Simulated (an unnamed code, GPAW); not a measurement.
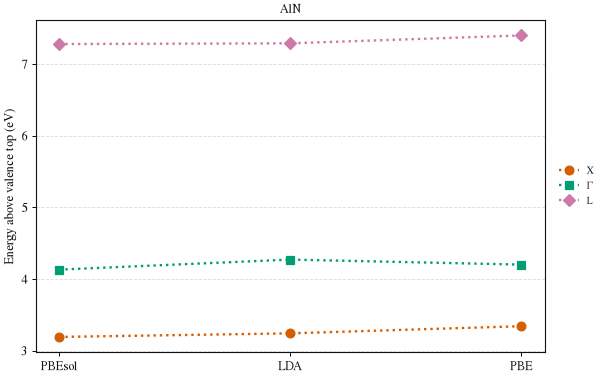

Lowest conduction level at each named k point, counted from the valence-band top at Γ, by several methods on one cell of zincblende AlN, space group F-43m (No. 216), 2 atoms in the primitive cell; cubic a = 4.368 Å. All runs are without spin-orbit coupling and carry no moments. The cell is at 4 GPa in PBE.

| method | program | X (eV) | Γ (eV) | L (eV) |
| --- | --- | --- | --- | --- |
| PBEsol | unnamed-code LAPW | 3.19 | 4.13 | 7.28 |
| LDA | GPAW | 3.24 | 4.27 | 7.29 |
| PBE | GPAW | 3.34 | 4.20 | 7.40 |

Estimate the SCAN values. It was run as: SCAN, GPAW PAW data sets (gpaw-data 1.2.1), 10×10×10 k mesh, 800 eV cutoff, Fermi-Dirac smearing of 0.05 eV (GPAW 26.7.0).

A meta-GGA of this kind opens the gap over the LDA and GGA values shown, the highest of which is 3.34 eV (PBE) at X. SCAN gives 3.94 eV at X, 4.90 eV at Γ and 8.21 eV at L, which is +0.60 eV from PBE at X.

Does SCAN shift these levels rigidly from PBE?

The shifts are +0.60 eV at X, +0.70 eV at Γ and +0.81 eV at L: a spread of 0.21 eV on a mean of 0.70 eV, so one shift describes them only roughly.

How do the methods rank at X?

From low to high: PBEsol 3.19, LDA 3.24, PBE 3.34, SCAN 3.94 eV. Too close to rank are PBEsol against LDA (different programs, potentials and cutoffs).

Settings. PBEsol: all-electron LAPW, 10×10×10 k mesh in the self-consistent step, Gaussian smearing of 0.05 eV (unnamed code). LDA: the program's PAW data sets (release 1.2.1) made for this functional, 10×10×10 k mesh, 800 eV cutoff, Fermi-Dirac smearing of 0.05 eV (GPAW 26.7.0). PBE: SG15 ONCV 1.2, 10×10×10 k mesh, 1100 eV cutoff, Fermi-Dirac smearing of 0.05 eV (GPAW).

These are four of the 15 methods that were run on this cell. The runs come from different programs, which adds differences of its own. LDA, GGA and most meta-GGA functionals understate gaps. The usual form of AlN is wurtzite. SCAN: the PAW data sets were made with another functional.

Wall-clock with 2 atoms in the input: unnamed code, 6.9 s, on one thread of various Arm Neoverse and Intel Xeon processors. Time covers all that its run computed. The hosts were shared, and the unnamed code was a development build.
